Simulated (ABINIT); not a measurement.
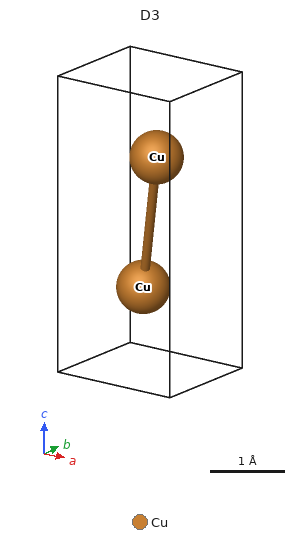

Crystalline Cu (set up in P6_3/mmc), relaxed (cell and atoms) with several dispersion corrections. The picture shows the result with D3. Style: ball-and-stick. Shown: the cell of the calculation, slightly off an axis.

Computed with ABINIT 10.8.3: PBE, JTH PAW PBE v2.0. (plane-wave cutoff 707.5 eV; k-point mesh 8 × 8 × 5; occupations fermi-dirac; smearing width 0.05 eV; optimiser BFGS; force threshold 0.02 eV/Å; no spin polarisation)

```
dispersion correction  volume (Å³/atom)  a (Å)  c (Å)
                   D3            11.355  2.530  4.097
                 none                 ?      ?      ?
               D3(BJ)            11.348  2.529  4.097
                   D4            11.460  2.539  4.107
```

**Estimate the missing row from the others, and compare with the calculation.**

With none the volume is the largest of the series, above D4 (11.460). The calculation gives 12.033 Å³/atom (a = 2.581 Å, c = 4.172 Å). In order of volume: D3(BJ) < D3 < D4 < none; the spread is 6.0 %.

Whether another phase lies lower wasn't checked.

Wall time of the runs with 2 atoms in the input: PBE+D3(BJ) cell relaxation, 71 s; PBE+D3 cell relaxation, 73 s; PBE+D4 cell relaxation, 75 s; PBE cell relaxation, 2.2 min. They ran on one thread of Arm Neoverse V2. This isn't a like-for-like benchmark. The hosts were shared with other jobs, which can slow a run.
